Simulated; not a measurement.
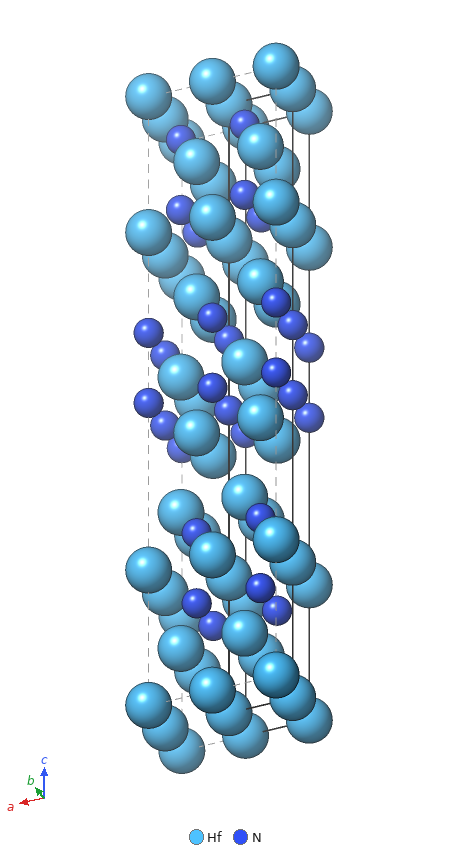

The figure gives a spheres-only picture of the atoms, viewed from a general direction. One conventional unit cell is drawn solid; the view covers 2×2×1 cells. Cell: a = 3.163 Å, b = 3.163 Å, c = 23.597 Å, α = 90.00°, β = 90.00°, γ = 120.00°.

Summary of the structure:

This is Hf3N2. It belongs to space group R3m (No. 160) and has a rhombohedral (trigonal R) lattice. Cell content 9 Hf, 6 N; Z = 3.

The cell started as a structure listed in the Materials Project. Earlier steps of the study may have refined or changed the cell and positions. It was run through an electronic-structure code as a DFT input.

The PBEsol single point behind this (5 atoms in its input) took 1.8 min (wall time) on one thread of Intel Xeon 6975P-C (Granite Rapids), with a peak memory of 1.6 GiB. The host was shared, and the program was a development build.
